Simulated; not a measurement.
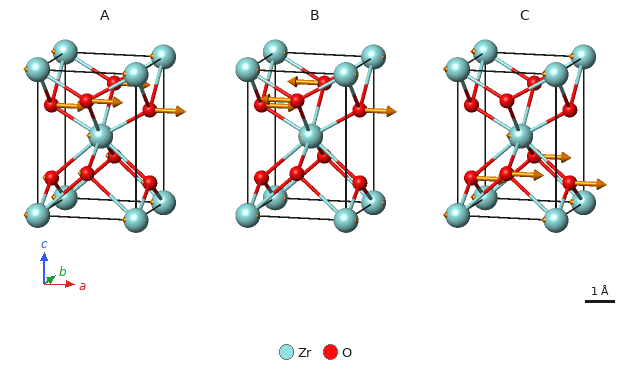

Three optical modes of solid ZrO2 at the zone centre, in no order (one member of each degenerate set). Displacements are drawn as orange arrows; their common scale and sign are arbitrary. A ball-and-stick model of the cell of the calculation, seen slightly off an axis.

Theory: DFT r2SCAN, scalar-relativistic, plane waves, PAW. (plane-wave cutoff 500 eV; k-point mesh 6 × 6 × 6; occupations gaussian; smearing width 0.05 eV; no spin polarisation)

Frequencies are those without the non-analytic (LO–TO) term.

**Order them from the lowest to the highest frequency (imaginary ones first).**

C (102 cm⁻¹), A (439 cm⁻¹), B (643 cm⁻¹). C, E_u: All motion is along a; the kinetic energy is shared as O 86 %, Zr 14 %. A, E_u: All motion is along a; it stretches the shortest O–Zr bonds (2.07 Å); the kinetic energy is shared as O 88 %, Zr 12 %. B, E_g: All motion is along a; atoms of one kind move against one another, with no net shift of any sublattice; it stretches the shortest O–Zr bonds (2.07 Å); the kinetic energy is shared as O 98 %, Zr 2 %.

Cost: a run of the r2SCAN phonon calculation behind this took 75 s of wall time on 2 threads of virtual AMD Turin (Zen 5), with a peak memory of 0.91 GiB. The command was `dft run input.yaml --threads 2 --pin off --max-ram 5120MiB --backend cpu --events-out ev --progress --plain --runs-dir out`. The host was shared, and the program was a development build.
